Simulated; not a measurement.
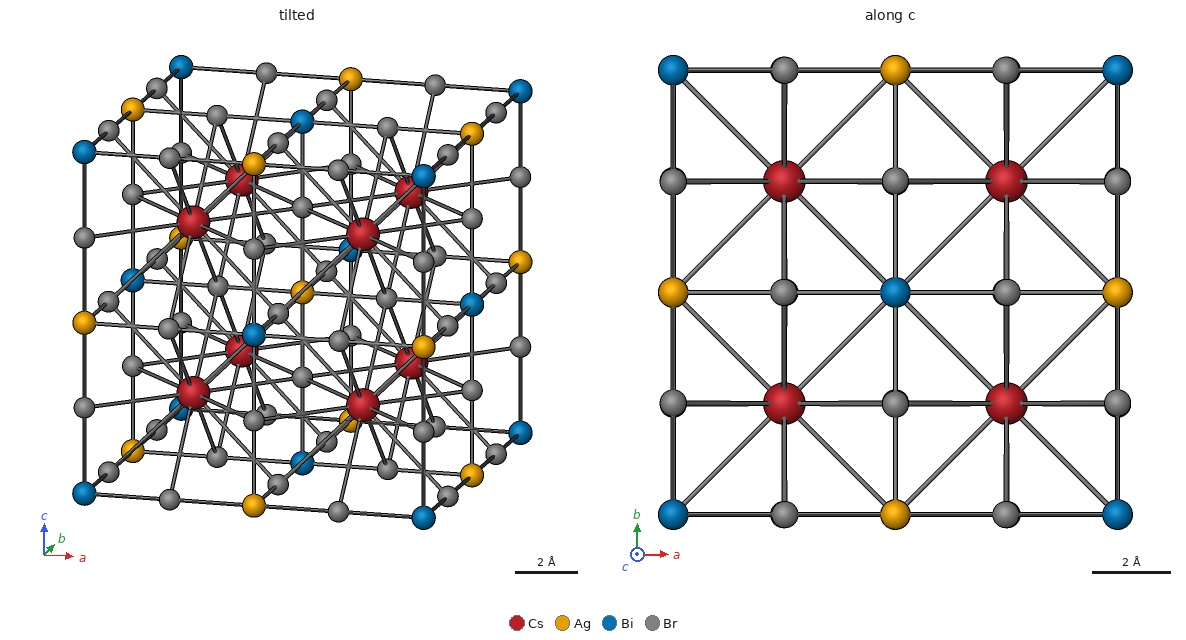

Ball-and-stick drawing of the structure, looking slightly off an axis and along the c axis. The frame is the conventional unit cell; atoms at its boundary are shown with their periodic copies. Cell: a = 11.48 Å, b = 11.48 Å, c = 11.48 Å, α = 90.00°, β = 90.00°, γ = 90.00°.

Provenance: a measured structure from the Crystallography Open Database. Earlier steps of the study may have refined or changed the cell and positions. It went into a calculation with the program.

> Caption:

Its composition is Cs₂AgBiBr₆. Space group: Fm-3m (No. 225). Lattice: face-centred cubic. This arrangement goes by the name double perovskite (elpasolite, K₂NaAlF₆ type). It has 40 atoms to the cell (8 Cs, 4 Ag, 4 Bi, 24 Br). Cs is coordinated by twelve Br in a cuboctahedral arrangement at about 4.1 Å. Around each Ag lie six Br in an octahedral arrangement at about 2.9 Å. Bi is coordinated by six Br in an octahedral arrangement at about 2.9 Å. Br sits among four Cs, one Ag and one Bi in a distorted octahedral arrangement (about 4.1 Å to Cs, 2.9 Å to Ag, 2.9 Å to Bi). The bonds build a three-dimensional framework.

Level of theory and settings: DFT PBE, scalar-relativistic, plane waves, PAW, a kinetic-energy cutoff of 420 eV, k-points about 0.24 Å⁻¹ apart, Gaussian smearing of 0.02 eV, no spin polarisation.

> Predict the gap.

A semiconductor at this level, with a gap of 1.33 eV, indirect.

> List the Bader charges.

Cs +0.87 e; Ag +0.51 e; Bi +1.39 e; Br -0.61 e.

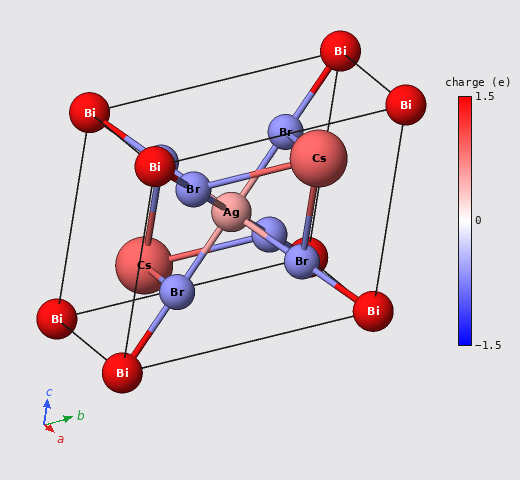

The atoms coloured by those charges. The run's cell of 10 atoms is drawn, so axes and origin can differ from the first picture.

> Is the structure relaxed at this level of theory?

Yes. All forces vanish to within 0.01 eV/Å. The pressure is 0.0 GPa, close to zero.

Timing: a run of the PBE single point behind this (10 atoms in its input) took 71 s (wall time) on 2 threads of Arm Neoverse V2, with a peak memory of 1.5 GiB. Command: `dft run input.yaml --threads 2 --pin off --max-ram 5120MiB --backend cpu --events-out ev --progress --plain --runs-dir out`. The host was shared, so the time is rough. The program was a development build.
